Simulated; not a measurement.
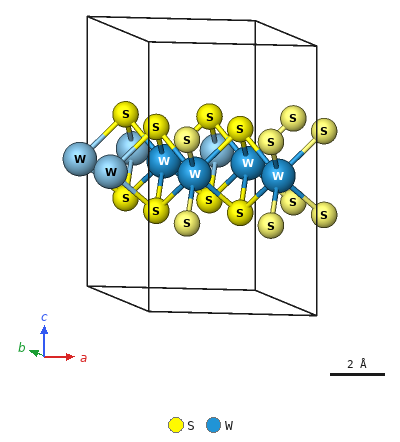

Fig. 1: The input geometry (ball-and-stick view of the cell of the calculation, with the vacuum cut short, seen slightly off an axis; neighbours outside the cell are drawn fainter).

**Run report: WS2, single-point calculation**

System: WS2 (slab, 12 atoms in the cell).
Method: DFT PBE+D3(BJ), scalar-relativistic, plane waves, PAW, no spin polarisation.

The structure derives from an entry of the Crystallography Open Database. It belongs to a series of runs on one base structure; here: the slab at its places in the relaxed adsorbed structure.

Input:
```yaml
crystal:
  lattice:
    - [6.3144062712, 0.0, 0.0]
    - [-3.1572031356, 5.4684362407, 0.0]
    - [0.0, 0.0, 22.7183666269]
  atoms:
    - { symbol: S, position: [0.6666666667, 0.3333333333, 0.3521379918] }
    - { symbol: S, position: [0.6666666667, 0.8333333333, 0.3521379918] }
    - { symbol: S, position: [0.1666666667, 0.3333333333, 0.3521379918] }
    - { symbol: S, position: [0.1666666667, 0.8333333333, 0.3521379918] }
    - { symbol: W, position: [0.333318643, 0.1666569341, 0.4215867909] }
    - { symbol: W, position: [0.3332402966, 0.6666704367, 0.4215627914] }
    - { symbol: W, position: [0.8333449623, 0.1667644923, 0.4215560204] }
    - { symbol: W, position: [0.8334192322, 0.6666448803, 0.4215012581] }
    - { symbol: S, position: [0.6667741079, 0.3336118044, 0.4909709309] }
    - { symbol: S, position: [0.666815712, 0.8332246769, 0.4907909395] }
    - { symbol: S, position: [0.1665995093, 0.333352495, 0.4910277473] }
    - { symbol: S, position: [0.1664667796, 0.8332675837, 0.4910075361] }
basis:
  ecutwfc: 420
kpoints:
  mp_grid: { grid: [3, 3, 1] }
hamiltonian:
  xc: pbe
  dispersion: d3bj
scf:
  occupations: { method: gaussian, width: 0.05 }
output:
  forces: true
  eigenvalues: true
  write_density: true
  volumetric_format: npy
efield:
  axis: 3
  dipole_correction: true
  ramp_width: 0.04
```

Hardware: 2 threads of Arm Neoverse V2, 24 GiB of memory available, shared host.

Launch command:
```bash
dft run input.yaml --threads 2 --pin off --max-ram 5120MiB --backend cpu --events-out ev --progress --plain --runs-dir out
```

The program's output:
```
Engine: dft, aarch64-unknown-linux-gnu
Pseudopotentials: kind: paw
Pseudopotential: S, paw, valence charge 6, recommended cutoff 420 eV (normal), S.paw
Pseudopotential: W, paw, valence charge 14, recommended cutoff 420 eV (normal), W.paw
Functional definition: PBE
  parameter kappa = 0.804
  parameter beta = 0.06672455060314922
  exchange = pbe_x(kappa = kappa, mu = beta*pi^2/3)
  correlation = pbe_c(beta = beta)
Crystal: 12 atoms, lattice volume = 784.464 Å³
Basis set: ecut = 420 eV, 15339 PW (Γ), exchange–correlation on 90×90×320 points (8 copies of the dense FFT grid, shifted against one another)
Bands: 64, of which v1, the nominal top of the filled ones, is band 52 counted from 1 (51 counted from 0)
Symmetry: 1 space group operations
Space group: P1 (ITA 1), of the structure as read, at distance tolerance 9.2e-5 Å
k-points: 5 of 9 (time reversal used)
Non-local potential: S, projectors of the file, l = 0: 2, l = 1: 2, l = 2: 2
Non-local potential: W, projectors of the file, l = 0: 3, l = 1: 2, l = 2: 2, l = 3: 1
PAW form: soft (Blöchl's): semilocal exchange-correlation on the pseudo side does not see the compensation charge
PAW one-centre angular grid: S, 110 points (default); XC on 64 Gauss nodes
PAW one-centre angular grid: W, 590 points (default); XC on 64 Gauss nodes
Initial density: superposition of atomic densities (neutral atoms: chi_scale 0, normalization atom), corrected by the library's trained network
Initial wavefunctions: pseudopotential atomic-orbital guess
Functional: x = pbe(κ = 0.804, μ = 0.2195149727645171), c = pbe(β = 0.06672455060314922)
SCF iter   1: F=—  HF=-48769.405912 eV  |F-HF|=—  |Δ(HF+E_count)|=         —  Δρ=3.11e-3  dr2=1.00e-1  ethr=1.77e-3  p=0.000 e·Å  D=1.98e-5 V/Å  ΔV_dip=-0.00 eV  dr2_dipole=1.60e-8  V_vac-E_F(+/−)=5.03/5.03 eV  ⟨swp⟩=9.0  Hψ=1680  notcnv=0
efield: sawtooth ramp at fractional position 0.9016 (placed from the atoms, in the widest stretch of the axis that holds none; the zero of the levels goes with the place), width 0.0400; the density the first Hamiltonian is built on has a dipole p = 0.000 e·Å; the dipole correction subtracts the counter field D = 1.98e-5 V/Å, which shifts the + side's vacuum level by -0.00 eV against the − side's; the planar-averaged density in the ramp window peaks in size at 1.4e-5 e/Å³
preconditioner: auto → Resta (q_TF=auto, 1.948 Å⁻¹)  ε∞=2.8  [insulator: Δε(μ)=1.932 eV  Ē_g=8.345 eV  σ=0.050 eV  W_gap=1.00  n_scr=80 (ndim 8)  ℏωp=11.2 eV  f_vac=0.698  D(μ)=0.00/eV (n_scr^D=0)  ε∞_Penn≈2.8  vacuum switching on, ρ_ref=5.1e-3 e/Å³]
SCF iter   2: F=—  HF=-48769.420202 eV  |F-HF|=—  |Δ(HF+E_count)|=   1.43e-2  Δρ=1.91e-3  dr2=4.04e-2  ethr=9.62e-5  p=0.000 e·Å  D=2.79e-6 V/Å  ΔV_dip=-0.00 eV  dr2_dipole=4.72e-10  V_vac-E_F(+/−)=4.79/4.79 eV  ⟨swp⟩=3.4  Hψ=574  notcnv=0  defer=25
SCF iter   3: F=—  HF=-48769.419910 eV  |F-HF|=—  |Δ(HF+E_count)|=   2.91e-4  Δρ=1.08e-3  dr2=4.30e-3  ethr=3.89e-5  p=0.000 e·Å  D=3.44e-6 V/Å  ΔV_dip=-0.00 eV  dr2_dipole=2.53e-9  V_vac-E_F(+/−)=4.83/4.83 eV  ⟨swp⟩=2.0  Hψ=419  notcnv=0  defer=25
SCF iter   4: F=—  HF=-48769.426379 eV  |F-HF|=—  |Δ(HF+E_count)|=   6.47e-3  Δρ=1.66e-4  dr2=1.45e-4  ethr=4.13e-6  p=-0.000 e·Å  D=-1.16e-5 V/Å  ΔV_dip=0.00 eV  dr2_dipole=6.15e-9  V_vac-E_F(+/−)=4.74/4.74 eV  ⟨swp⟩=2.0  Hψ=475  notcnv=0  defer=25
SCF iter   5: F=—  HF=-48769.426548 eV  |F-HF|=—  |Δ(HF+E_count)|=   1.69e-4  Δρ=5.15e-5  dr2=6.01e-5  ethr=1.39e-7  p=0.000 e·Å  D=1.13e-5 V/Å  ΔV_dip=-0.00 eV  dr2_dipole=1.19e-7  V_vac-E_F(+/−)=4.72/4.72 eV  ⟨swp⟩=2.6  Hψ=538  notcnv=0  defer=25
SCF iter   6: F=—  HF=-48769.426129 eV  |F-HF|=—  |Δ(HF+E_count)|=   4.19e-4  Δρ=2.79e-5  dr2=1.76e-5  ethr=5.78e-8  p=-0.000 e·Å  D=-1.85e-5 V/Å  ΔV_dip=0.00 eV  dr2_dipole=3.70e-8  V_vac-E_F(+/−)=4.72/4.72 eV  ⟨swp⟩=2.2  Hψ=430  notcnv=0  defer=25
SCF iter   7: F=—  HF=-48769.426128 eV  |F-HF|=—  |Δ(HF+E_count)|=   1.26e-6  Δρ=8.03e-6  dr2=1.03e-6  ethr=1.69e-8  p=-0.000 e·Å  D=-9.02e-6 V/Å  ΔV_dip=0.00 eV  dr2_dipole=3.72e-10  V_vac-E_F(+/−)=4.72/4.72 eV  ⟨swp⟩=2.0  Hψ=410  notcnv=0  defer=25
SCF iter   8: F=-48769.426128 eV  HF=-48769.426128 eV  |F-HF|=3.39e-8  |Δ(HF+E_count)|=   2.02e-8  Δρ=1.93e-6  dr2=6.71e-8  ethr=9.62e-11  p=-0.000 e·Å  D=-1.21e-5 V/Å  ΔV_dip=0.00 eV  dr2_dipole=5.39e-9  V_vac-E_F(+/−)=4.72/4.72 eV  ⟨swp⟩=13.4  Hψ=1915  notcnv=0
SCF 1 converged in 8 iterations: F = -48769.426128 eV  dr2 = 6.71e-8
  greatest PAW one-centre occupation: 1.000 electrons in one spin orbital (limit 2), on the W atom at site 4 (counted from 0), in its partial waves of l = 0
SCF converged after 8 iterations
Free energy (F): -48769.426128 eV
Harris-Foulkes:  -48769.426128 eV  (|F-HF|=3.39e-8)
Internal energy: -48769.426128 eV  (E = F + TS)
E sigma→0 (E₀):  -48769.426128 eV
Fermi energy:    -0.162999 eV
Dipole field:    D = 0.000038 V/Å  (p = 0.000164 e·Å, saw-weighted, corrected)
Work function:   Φ+ = 4.7155 eV   Φ− = 4.7163 eV
Levels:          The Fermi level and band energies are counted from a zero that moves with the ramp; work functions are not
--- Per-component energies (eV) ---
  E_band       = -2014.426053
  E_kinetic    = 2665.630054
  E_local      = -76196.896170  (includes V_loc(G=0)·N_el)
  E_nonlocal   = 229.187055
  E_hartree    = 36744.047480
  E_xc         = -1848.627587
  E_vxc        = -1660.027899  (∫ρ·V_xc dr)
  E_paw        = -39052.540645  (= ΣΔE_a)
  E_vpaw       = -540.400561  (= ΣTr[D̂ρ^β])
  E_aug_tail   = -0.000252  (compensation charges beyond the density's cutoff)
  E_efield     = 0.000000  (sawtooth field / dipole correction)
  E_vefield    = 0.000003  (∫n·V_field dr)
  E_ewald      = 28693.500726
  E_disp       = -3.726788  (pairwise vdW)
  E_smearing   = -0.000000  (= −TS)
  E_closure    = -0.000000  (closes the sum)
  Σ components = -48769.426128   (vs F -48769.426128, Δ=0.00e0)
--- Forces (eV/Å), atoms counted from 1 ---
  atom   1  S     -0.00525450    -0.00747788    -0.00451497
  atom   2  S     -0.00595631     0.00305316    -0.00632575
  atom   3  S      0.00230072    -0.00026184     0.00743137
  atom   4  S      0.00603441     0.00854247    -0.00429727
  atom   5  W     -0.00589542     0.00466968    -0.00726849
  atom   6  W      0.00112690    -0.00892516    -0.00960150
  atom   7  W      0.00688176     0.00320403    -0.00996815
  atom   8  W     -0.00082172     0.00003079     0.00261672
  atom   9  S      0.00261336    -0.01520020     0.00140934
  atom  10  S     -0.01454836     0.00771298     0.05303367
  atom  11  S      0.00211412     0.00085360    -0.01414818
  atom  12  S      0.01140513     0.00379812    -0.00846999
  max |Σ_I F_I| component: 1.03e-4 eV/Å
--- Band table (eV; the first three rows and the last of 5) ---
  k-point 0: bands = ["-75.0547", "-75.0365", "-75.0359", "-75.0351", "-39.5307", "-39.5306", "-39.5303", "-39.3536", "-39.2866", "-39.2861", "-39.2860", "-39.2556", "-39.2551", "-39.2549", "-39.1699", "-39.1699", "-15.9662", "-14.3334", "-13.7716", "-13.7676", "-13.7667", "-13.5482", "-13.5478", "-13.5456", "-7.6800", "-7.6795", "-7.6782", "-7.5576", "-6.3526", "-6.3517", "-6.3515", "-5.5898", "-5.5880", "-5.5868", "-4.5272", "-4.5268", "-4.5252", "-3.9384", "-3.9384", "-3.3329", "-3.3299", "-3.3284", "-3.3228", "-2.6904", "-2.6902", "-2.3376", "-2.3369", "-2.3338", "-2.0803", "-2.0798", "-2.0769", "-1.2708", "1.8159", "1.8161", "1.8330", "1.8341", "1.8345", "1.9462", "1.9463", "2.2438", "2.2451", "2.2463", "2.9164", "2.9201"]
  k-point 1: bands = ["-75.0500", "-75.0406", "-75.0363", "-75.0354", "-39.4856", "-39.4855", "-39.4424", "-39.3368", "-39.3032", "-39.3022", "-39.3017", "-39.2864", "-39.2861", "-39.2622", "-39.2340", "-39.1914", "-15.5129", "-14.4462", "-14.1639", "-13.7954", "-13.7924", "-13.7754", "-13.5285", "-13.5267", "-7.1321", "-7.1310", "-7.0357", "-6.9448", "-6.4203", "-6.4198", "-5.6942", "-5.6456", "-5.4111", "-5.4104", "-4.9483", "-4.6662", "-4.6656", "-4.3387", "-4.1813", "-3.9254", "-3.9245", "-3.5044", "-3.3068", "-3.1627", "-3.1600", "-3.1063", "-2.6706", "-2.5537", "-2.3734", "-1.7382", "-1.7356", "-1.5586", "1.2117", "1.4499", "1.4540", "1.4562", "1.4950", "1.6186", "1.7240", "2.2631", "2.2650", "2.5258", "2.5358", "2.5386"]
  k-point 2: bands = ["-75.0500", "-75.0406", "-75.0364", "-75.0353", "-39.4856", "-39.4855", "-39.4424", "-39.3368", "-39.3032", "-39.3023", "-39.3016", "-39.2865", "-39.2860", "-39.2622", "-39.2340", "-39.1914", "-15.5129", "-14.4462", "-14.1638", "-13.7958", "-13.7920", "-13.7755", "-13.5285", "-13.5267", "-7.1321", "-7.1311", "-7.0357", "-6.9448", "-6.4204", "-6.4197", "-5.6942", "-5.6456", "-5.4111", "-5.4103", "-4.9482", "-4.6661", "-4.6657", "-4.3387", "-4.1813", "-3.9252", "-3.9247", "-3.5044", "-3.3068", "-3.1633", "-3.1593", "-3.1063", "-2.6706", "-2.5537", "-2.3734", "-1.7391", "-1.7346", "-1.5586", "1.2117", "1.4503", "1.4533", "1.4566", "1.4949", "1.6187", "1.7240", "2.2629", "2.2652", "2.5258", "2.5357", "2.5389"]
  k-point 4: bands = ["-75.0500", "-75.0407", "-75.0359", "-75.0357", "-39.4856", "-39.4854", "-39.4424", "-39.3368", "-39.3032", "-39.3021", "-39.3018", "-39.2864", "-39.2861", "-39.2622", "-39.2340", "-39.1914", "-15.5129", "-14.4462", "-14.1639", "-13.7950", "-13.7928", "-13.7754", "-13.5282", "-13.5270", "-7.1317", "-7.1315", "-7.0357", "-6.9448", "-6.4202", "-6.4200", "-5.6942", "-5.6456", "-5.4111", "-5.4103", "-4.9482", "-4.6667", "-4.6651", "-4.3388", "-4.1812", "-3.9257", "-3.9242", "-3.5044", "-3.3067", "-3.1627", "-3.1599", "-3.1063", "-2.6706", "-2.5537", "-2.3734", "-1.7396", "-1.7341", "-1.5587", "1.2117", "1.4501", "1.4521", "1.4579", "1.4949", "1.6187", "1.7241", "2.2638", "2.2643", "2.5256", "2.5366", "2.5373"]
```

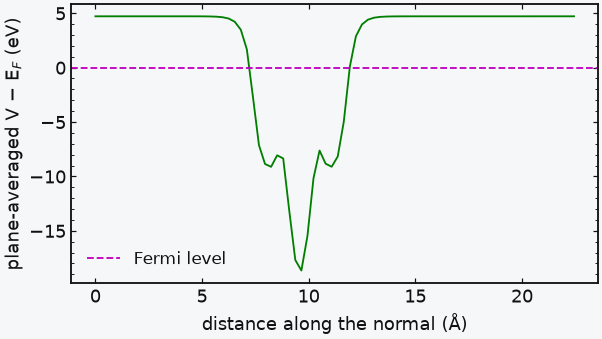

Fig. 2: Plane average of the electrostatic potential energy of an electron across the cell, from the Fermi level. The vacuum level lies 4.72 eV above the Fermi level.

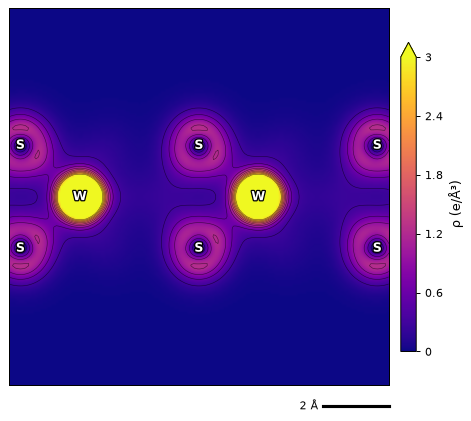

Fig. 3: Valence pseudo-density on the (110) plane of the calculation cell, a cut from vacuum to vacuum. The plane passes through S and W nuclei. W–S (2.41 Å): ρ is about 0.63 e/Å³ halfway. The density dies away to nearly zero in the vacuum. The plotted fields are those of the smooth pseudo-waves, so they aren't physical inside the PAW spheres.

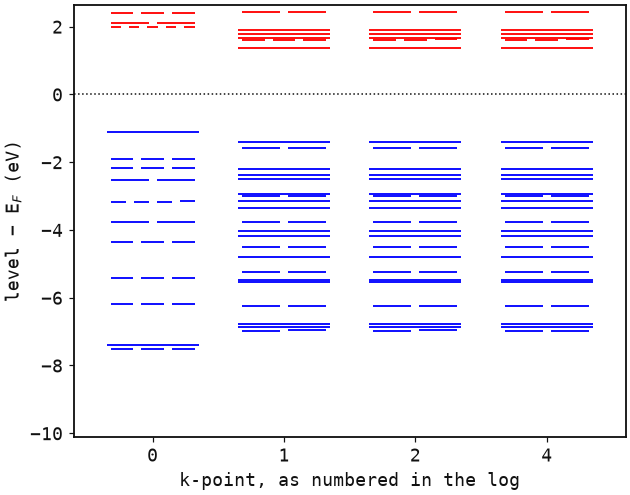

Fig. 4: Kohn–Sham levels near the Fermi level (dotted) at the few k-points that the log prints; levels within 0.02 eV of each other stand side by side. Among these points the highest filled and lowest empty levels are 2.48 eV apart; the gap on the full mesh, 1.93 eV, has an edge at a point that isn't printed.

Results in brief:

- outcome: converged
- electrons treated: 104
- free energy: −48769.4261 eV
- vacuum level above the Fermi level, top face: 4.72 eV
- vacuum level above the Fermi level, bottom face: 4.72 eV
- Fermi energy: −0.163 eV
- gap on the k-point mesh: 1.93 eV
- vacuum level above the Fermi level (upper face): 4.72 eV
- largest force (length of the vector): 0.056 eV/Å
- wall time: 16 s (CPU time 31 s)
- peak memory: 1 GiB

Spin–orbit coupling is left out, which matters for W.
